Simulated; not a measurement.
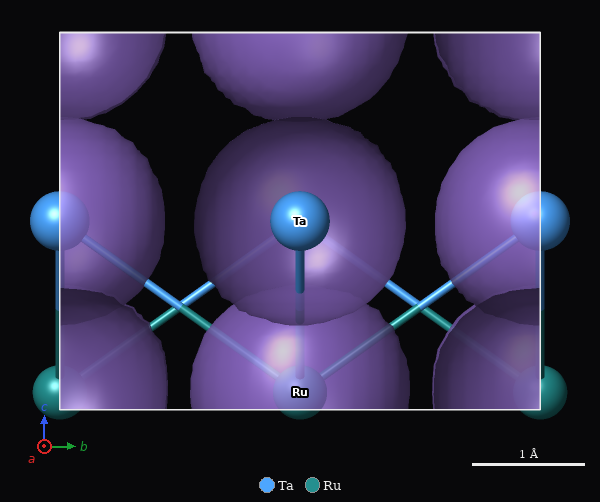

Figure 1: TaRu. Isosurface of the valence charge density (pseudo) at 0.8 e/Å³ (purple), seen along the a axis. Sticks mark near contacts.

Space group Cm; changed on purpose from its base cell (all Ru atoms moved -0.250 Å, as atom 2 towards its neighbour atom 1 (Ta) at 2.744 A); not relaxed (largest force 1.4 eV/Å); computed without spin polarisation.

These are results of DFT PBEsol, scalar-relativistic, plane waves, PAW, not measurements.

In a PAW calculation such maps are meaningful between the atoms, not at the nuclei.

Input file:

```
crystal:
  lattice:
    - [3.053, 0.0, 0.0]
    - [0.0, 3.053, 0.0]
    - [0.0, 0.0, 3.389]
  atoms:
    - { symbol: Ta, position: [0.5, 0.5, 0.5] }
    - { symbol: Ru, position: [0.0455472861, 0.0455472861, 0.0455472861] }
basis:
  ecutwfc: 420
kpoints:
  mp_grid: { grid: [16, 16, 14] }
hamiltonian:
  xc: pbesol
scf:
  occupations: { method: gaussian, width: 0.15 }
output:
  forces: true
  stress: true
  eigenvalues: true
  write_density: true
  write_potential: true
  elf: true
  volumetric_format: npy
```

Run with:

```sh
dft run input.yaml --threads 1 --pin off --max-ram 2560MiB --backend cpu --events-out ev --progress --plain --runs-dir out
```

Below, planes, directions and counts refer to the conventional cell (a = 4.32 Å, b = 4.32 Å, c = 3.39 Å, α = 90.00°, β = 90.00°, γ = 90.00°).

### How is the density connected at this value?

At this value the density breaks into separate islands; it holds about 70 % of the electrons treated as valence (semicore included). It bridges none of the near contacts. It is pinched off along the sampled Ta–Ru (2.49 Å) and Ta–Ru (2.66 Å) contacts. On the grid the lowest density along these lines, outside the cores, is 0.57 e/Å³ (Ta–Ru, 2.49 Å) and 0.42 e/Å³ (Ta–Ru, 2.66 Å).

Timing: the PBEsol single point behind this (2 atoms in its input) took 57 s of wall time on one thread of Arm Neoverse V2, with a peak memory of 0.79 GiB. The host was shared, and the program was a development build.
